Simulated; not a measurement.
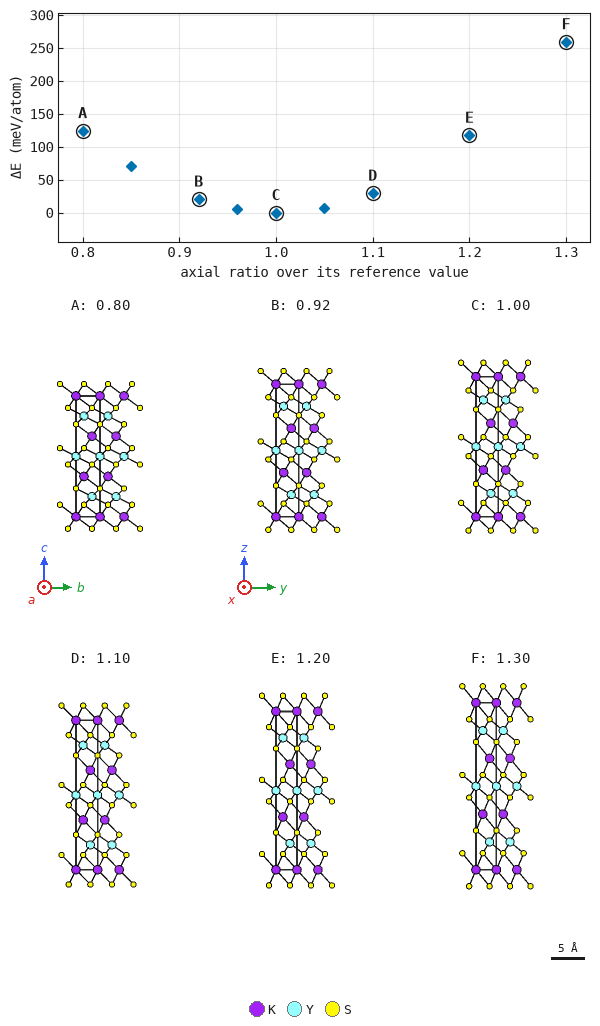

A scan of solid KYS2 (R-3m): the ratio of the cell's length along z to its lengths across, counted as 1 for the reference, is changed at fixed volume (a c/a path), with the atoms kept at their fractional coordinates. x, y and z are the Cartesian axes of the input. The lettered frames are marked on the plot. Style: ball-and-stick. Shown: the conventional cell (3 times the calculation's cell), repeated 2 × 2 × 1 with one cell outlined, along the a axis. Lengths and directions refer to the drawn axes.

Theory: DFT PBEsol, scalar-relativistic, plane waves, PAW. Settings: plane-wave cutoff 420 eV; k-point mesh 9 × 9 × 9; occupations gaussian; smearing width 0.05 eV; no spin polarisation. Energies (free energies at the smearing named) are counted from the cell as listed in its source, which wasn't relaxed.

> Read off the main features of the energy profile.

Of the computed points the lowest is at the relative ratio 1.00, 0.0 meV/atom. The end points stand at 124.5 meV/atom (0.80) and 259.5 meV/atom (1.30). The unrelaxed reference is under a pressure of −1.1 GPa. The distortion keeps the space group R-3m. At the relative ratio 1.30 the cell of the drawing goes a 4.022 → 3.685 Å, b 4.022 → 3.685 Å, c 21.884 → 26.067 Å.

The computed points:

```csv
axial ratio over its reference value,ΔE (meV/atom)
0.80,124.5
0.85,70.9
0.92,20.5
0.96,5.3
1.00,0.0
1.05,7.2
1.10,29.6
1.20,117.5
1.30,259.5
```

Cost: 9 of the runs behind this (PBEsol single point; inputs of 4 atoms) took 4.5 to 5.8 s of wall time each (median 4.8 s), on one thread (processor not recorded). Launch command: `dft run input.yaml --threads 1 --pin off --max-ram 1228MiB --backend cpu --events-out ev --progress --plain --runs-dir out`. The program was a development build.
